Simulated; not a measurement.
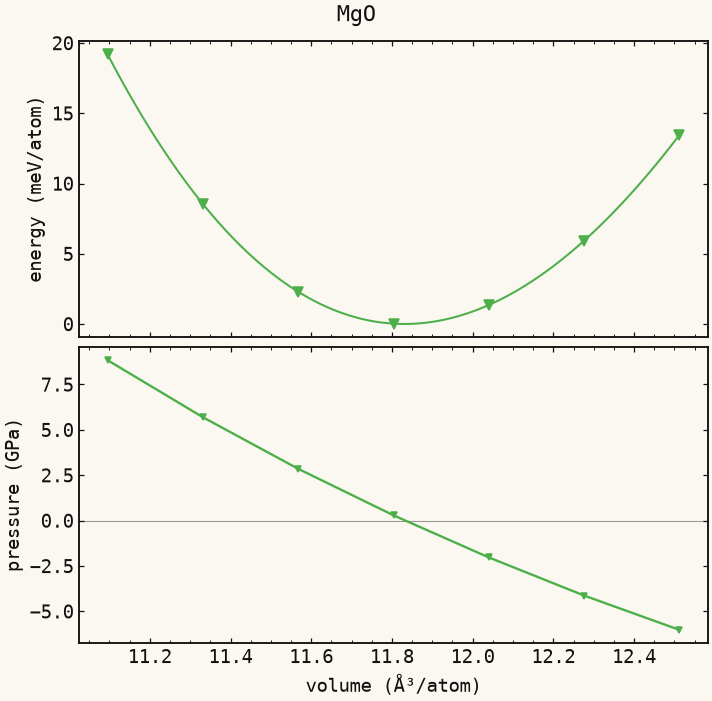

Plotted: energy and pressure against volume for MgO, space group P6_3mc (No. 186).

Cell as given: a = 3.308 Å, b = 3.308 Å, c = 4.983 Å, α = 90.00°, β = 90.00°, γ = 120.00°; 4 atoms.

How it was computed, with an electronic-structure code: all-electron LAPW DFT, no spin polarisation; energies at scaled volumes of the given cell, shape and fractions fixed, counted from the fit's minimum, third-order Birch-Murnaghan fit. Level: PBEsol.

- k mesh: 9×9×6
- occupations: Fermi–Dirac
- smearing width: 0.05 eV
- potentials: all electron LAPW, scalar relativistic
- program settings: basis error eV/atom 0.002

Give the fitted equation-of-state parameters.

Answer. A third-order Birch–Murnaghan fit gives V0 = 11.83 Å³/atom, B0 = 121 GPa and B′ = 4.0.

What does the pressure do across the range?

Answer. It falls from 8.83 GPa at volume 11.10 Å³/atom to −6.02 GPa at 12.51 Å³/atom, and changes sign near 11.83 Å³/atom.

Note: the atomic fractions, and in a volume scan the shape, are frozen while scaling, which makes layered, chain and framework solids too stiff.

The PBEsol equation of state behind this (4 atoms in its input) took 85 s (wall time) on 2 threads of AMD EPYC 7R43 (Zen 3). The host was shared, and the program was a development build.
